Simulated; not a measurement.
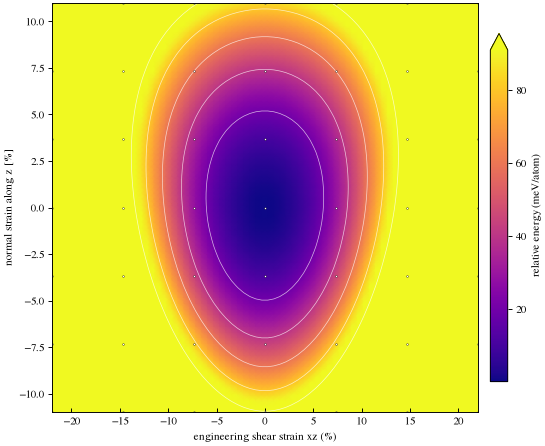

ZnSnP₂ (I-42d, No. 122; 8 atoms in the cell). The energy is mapped over two homogeneous strains (x along [1 0 0], y along [0 1 0], z along [0 0 1] of the conventional cell). First axis: engineering shear strain xz. Second axis: normal strain along z. Nothing is relaxed (fractional coordinates fixed). The grid has 7 × 7 points; 28 points were computed and 21 follow by symmetry. Points are written as (first, second). All energies are given in meV/atom relative to the lowest grid point. The band gap closes in part of the range. Level of theory: DFT PBEsol, scalar-relativistic, plane waves, PAW. Settings: cutoff 520 eV, k-mesh 8×8×8, gaussian smearing 0.05 eV, no spin polarisation.

In the figure: a smooth colour map with a few white contour lines, dots at the grid points, one colour for all values above the top of the scale. Between grid points the surface is interpolated.

> Where is the minimum, and how stiff is the crystal against these two strains (in GPa)?

The interpolated minimum is at 0.0 % and 0.0 %. Divided by the cell volume of 178.2 Å³, the second derivatives of the energy there are about 78 GPa along the first strain and 111 GPa along the second, with a cross term of about 0 GPa (clamped ions). Round the minimum the two coordinates are nearly uncoupled.

Cost: the run behind this (8 atoms in its input) took 19 min of wall time on 2 threads of Intel Xeon 6975P-C (Granite Rapids). Command: `dft run input.yaml --threads 2 --pin off --max-ram 4096MiB --backend cpu --events-out ev --progress --plain --runs-dir out`. The host was shared with other jobs. The program was a development build.
